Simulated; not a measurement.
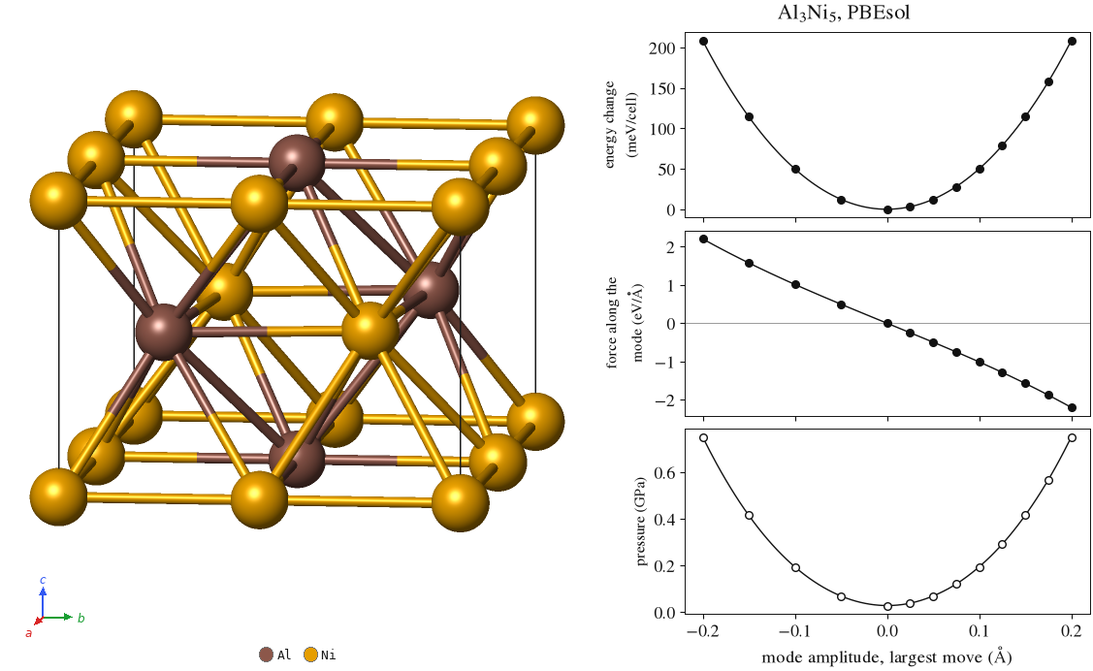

The figure shows the energy change, force along the mode and pressure against mode amplitude for Al₃Ni₅, space group Cmmm (No. 65). The cell is drawn beside the plot.

The given structure:
```
CELL_PARAMETERS angstrom
3.29333 -3.69194 0.00000
3.29333 3.69194 0.00000
0.00000 0.00000 3.72035
ATOMIC_POSITIONS crystal
Al 0.50000 0.50000 0.00000
Al 0.77969 0.22031 0.50000
Al 0.22031 0.77969 0.50000
Ni 0.00000 0.00000 0.00000
Ni 0.00000 0.50000 0.00000
Ni 0.50000 0.00000 0.00000
Ni 0.27624 0.27624 0.50000
Ni 0.72376 0.72376 0.50000
```

Displacement pattern for amplitude 1 (x, y, z for each atom, in the order of the cell):
```csv
atom,x,y,z
Al1,0.00,-0.77,0.00
Al2,0.00,0.04,0.00
Al3,0.00,0.04,0.00
Ni4,0.00,0.77,0.00
Ni5,1.00,-0.10,0.00
Ni6,-1.00,-0.10,0.00
Ni7,0.00,-0.13,0.00
Ni8,0.00,-0.13,0.00
```

Computed with an electronic-structure code: a normal mode of the cell frozen into a crystal at growing amplitude, by plane-wave density functional theory with PAW datasets, free energies less that of the undisturbed cell, pressure positive in compression; scalar-relativistic. Level: PBEsol, no spin polarisation.

| setting | value |
| --- | --- |
| wave cutoff | 420 eV |
| k mesh | 8×8×10 |
| occupations | Gaussian |
| smearing width | 0.15 eV |
| k shift | (0, 0, 0) (mesh steps) |
| start | relaxed |

The points at mode amplitude −0.15, −0.05, 0.1 and 0.2 follow from computed ones by symmetry.

### Is the given structure stable along this path?

Yes: the energy rises on both sides of the starting structure, which is therefore a minimum along this path.

### How does the force along the mode vary with mode amplitude?

It falls from 2.20 eV/Å at mode amplitude −0.200 Å to −2.20 eV/Å at 0.200 Å, and changes sign near 0.000 Å.

Limits of the calculation: no spin polarisation, a magnetic state may lie lower.

Timing: 9 of the runs behind this (PBEsol single point; inputs of 8 atoms) took 20 to 56 s of wall time each (median 22 s), on 2 threads of Intel Xeon Platinum 8488C (Sapphire Rapids) or Intel Xeon at 2.5 GHz (Skylake/Cascade Lake). Launch command: `dft run input.yaml --threads 2 --pin off --max-ram 5120MiB --backend cpu --events-out ev --progress --plain --runs-dir out`. The hosts were shared with other jobs. The program was a development build.
